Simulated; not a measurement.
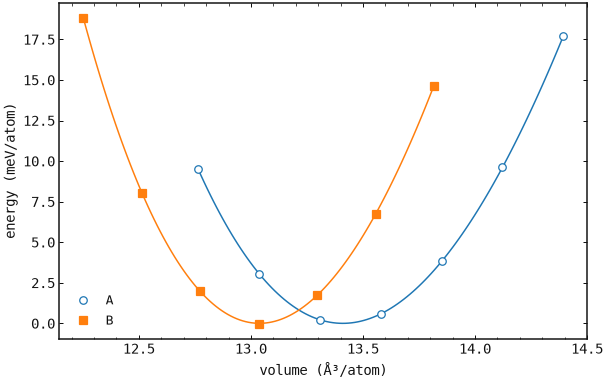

The figure compares two calculations of the energy against volume, each curve from its own zero. The first is for CdF₂, space group Fm-3m (No. 225).

The cell holds 3 atoms.

Method: plane-wave DFT, no spin polarisation; energies at scaled volumes of the given cell, shape and fractions fixed, counted from the fit's minimum, third-order Birch-Murnaghan fit. Level: r2SCAN.

| setting | value |
| --- | --- |
| k mesh | 9×9×9 |
| occupations | Fermi–Dirac |
| smearing width | 0.05 eV |
| potentials | built-in PAW |
| wave cutoff | 500 eV |
| density cutoff | 2000 eV |

In the second, Cd is replaced by Ca on all its sites, which gives CaF₂ in the same structure. The second calculation uses k mesh 8×8×8.

**Which of A and B is the second calculation, and what did the change do?**

A. The equilibrium volume rises from 13.04 to 13.41 Å³/atom (+2.8 %) and the bulk modulus falls from 113 to 90 GPa (−20 %).

V0 and the bulk modulus come from third-order Birch–Murnaghan fits.

Run times: of two timed runs behind this (r2SCAN equation of state; inputs of 3 atoms), the shorter took 7.6 s of wall time and the longer 20 s, on 2 threads of AMD EPYC 7R13 (Zen 3) or Intel Xeon Platinum 8488C (Sapphire Rapids). The hosts were shared with other jobs. The program was a development build.
